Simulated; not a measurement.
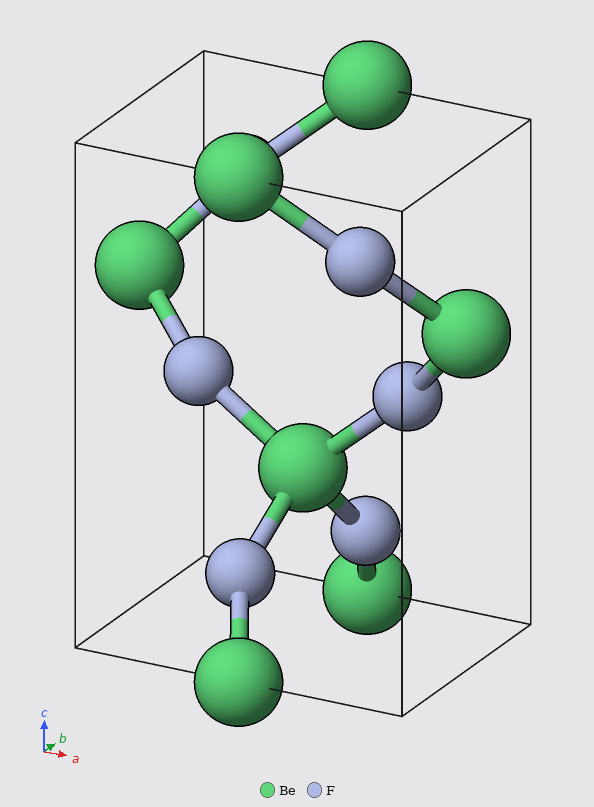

The crystal in a ball-and-stick representation, seen slightly off an axis. One conventional unit cell is framed, with atoms on its boundary repeated. Cell: a = 4.92 Å, b = 4.92 Å, c = 5.40 Å, α = 90.00°, β = 90.00°, γ = 120.00°.

Provenance: a structure as deposited in the Crystallography Open Database, scaled to 101.2 % of the listed volume; not relaxed. It went into a calculation with the program.

Question: What is this?

Answer: This is BeF$_{2}$. Its lattice is primitive hexagonal, its space group P6_222 (No. 180). Cell content 3 Be, 6 F; Z = 3. Each Be atom has four F in a tetrahedral arrangement at about 1.6 Å around it. Each F has two Be in a bent arrangement at about 1.6 Å. The bonds build a three-dimensional framework.

The calculation used DFT, PAW plane waves, LDA, with a basis cut at 420 eV, Brillouin-zone sampling on a 6×6×5 mesh, Fermi-Dirac smearing of 0.038 eV, no spin polarisation.

Question: Is it conducting or gapped at this level?

Answer: An insulator at this level, with a gap of 7.78 eV on the k-mesh.

Question: State the Bader charges by element.

Answer: Be +1.77 e; F -0.88 e.

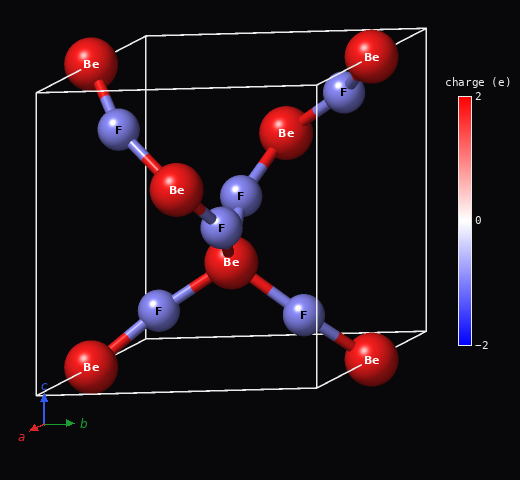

The atoms coloured by those charges. The run's cell of 9 atoms is drawn.

Question: Are forces and stress small enough to call this relaxed?

Answer: No. The largest force is 0.13 eV/Å, on F. The pressure is -5.1 GPa, so the cell would contract.

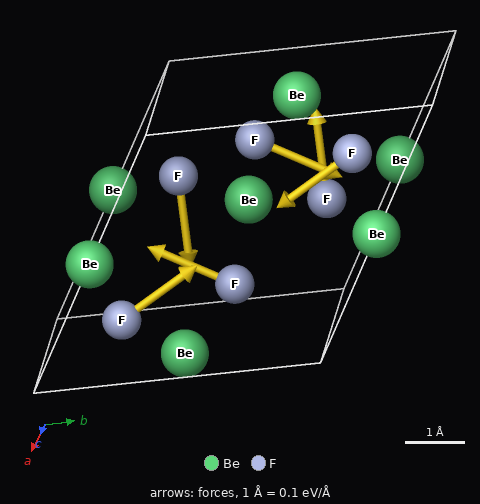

The forces as arrows. The run's cell of 9 atoms is drawn.

Run time: the run behind this (9 atoms in its input) needed 83 s of wall time on one thread (processor not recorded). The program was a development build.
